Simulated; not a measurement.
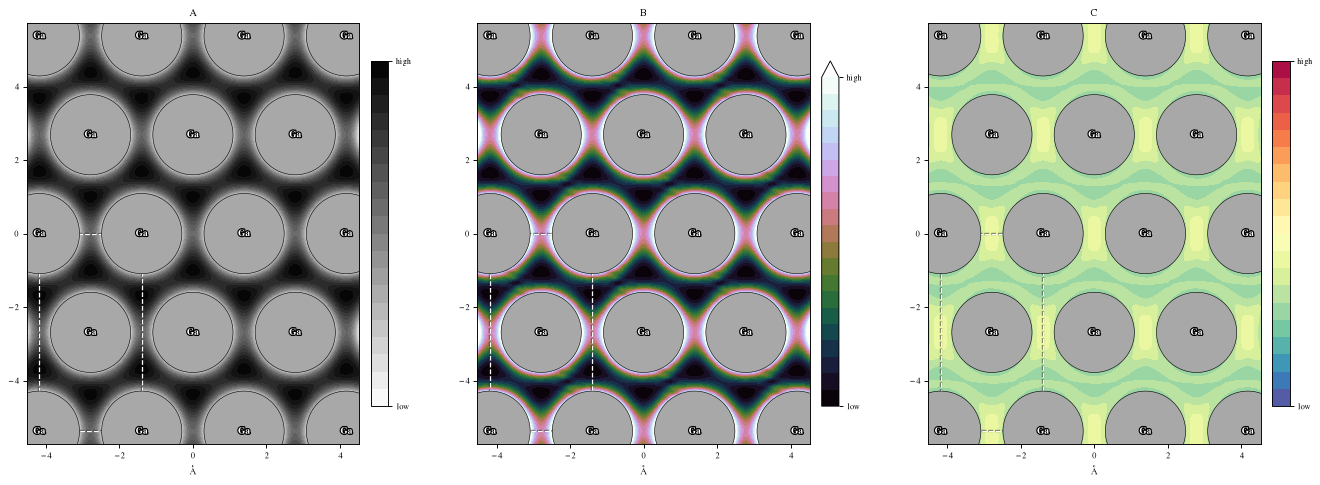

Ga: 3 fields on the (011̄) plane of the conventional cell, with unlabelled colour scales. Grey discs cover the atomic cores.

Space group I4/mmm; a cell that goes back to a database of computed crystals (as listed there, or changed since), not necessarily the ambient phase.

All numbers below come from Kohn-Sham DFT of a periodic cell, PBE with D3(BJ), built-in PAW.

```
Ga
1.0
     2.78462    0.00000    0.00000
     0.00000    2.78462    0.00000
     0.00000    0.00000    4.60054
Ga
2
Direct
  0.00000 0.00000 0.00000
  0.50000 0.50000 0.50000
```

Q: The panels show electron localisation function, electrostatic potential energy of an electron and valence pseudo-density in some order. Assign them.

A: Panel A: electrostatic potential energy of an electron (low next to the atoms, rising into the space between them). Panel B: valence pseudo-density. Panel C: electron localisation function. From the grid: Ga–Ga (2.78 Å): the density is about 0.23 e/Å³ at the midpoint; the ELF is about 0.45 at the midpoint.

Cost: the PBE+D3(BJ) cell relaxation behind this took 5.9 s on 2 threads of Arm Neoverse V2, with a peak memory of 0.33 GiB. Command: `dft run input.yaml --threads 2 --pin off --max-ram 5632MiB --backend cpu --events-out ev --progress --plain --runs-dir out`. The host was shared, so the time is rough. The program was a development build.
